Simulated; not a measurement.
```
Ba Ir O
1.0
     3.98377    0.00000    0.00000
     0.00000    3.98377    0.00000
     0.00000    0.00000   13.18985
Ba Ir O
4 2 8
Direct
  0.00000 0.00000 0.35467
  0.50000 0.50000 0.85467
  0.50000 0.50000 0.14533
  0.00000 0.00000 0.64533
  0.00000 0.00000 0.00000
  0.50000 0.50000 0.50000
  0.00000 0.50000 0.00000
  0.50000 0.00000 0.50000
  0.00000 0.00000 0.15529
  0.50000 0.50000 0.65529
  0.50000 0.50000 0.34471
  0.00000 0.00000 0.84471
  0.50000 0.00000 0.00000
  0.00000 0.50000 0.50000
```

Space group I4/mmm; a cell that goes back to a database of computed crystals (as listed there, or changed since), not necessarily the ambient phase; the program warned that a starting moment wasn't kept; spin-polarised, but the moments vanished.

Method: DFT PBEsol, scalar-relativistic, plane waves, PAW.

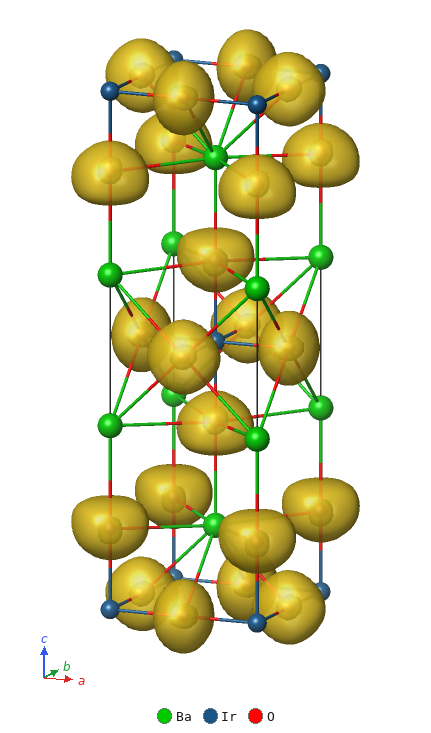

Ba2IrO4. Isosurface of the ELF at 0.65 (yellow), seen slightly off an axis. Only the valence region is drawn (cores and ρ < 0.01 e/Å³ removed). Sticks mark near contacts.

In a PAW calculation such maps are meaningful between the atoms, not at the nuclei.

**Where are the electrons localised?**

The surface consists of eight regions wrapped around O (the valence shell of each), counted in one cell of 14 atoms. Any copies at cell faces, edges or corners count once. Profiles from the grid: Ir–O (1.99 Å): the ELF peaks at about 0.80 in the valence shell of O, 0.6 Å from its nucleus, and is about 0.15 at the midpoint (no shared electron pair shows on this line). Ba–O (2.63 Å): the ELF is about 0.20 at the midpoint; no localised pair shows between them.

**Metal or insulator at this level of theory?**

It has no gap at the Fermi level in this calculation; for some compounds with open d or f shells that is a failure of the functional, or of the magnetic order tried, and not a property.

Time and hardware: a run of the PBEsol cell relaxation behind this (7 atoms in its input) took 14 min on 2 threads of AMD EPYC 7R43 (Zen 3), with a peak memory of 1.2 GiB. Launch command: `dft run input.yaml --threads 2 --pin off --max-ram 5120MiB --backend cpu --events-out ev --progress --plain --runs-dir out`. The host was shared, and the program was a development build.
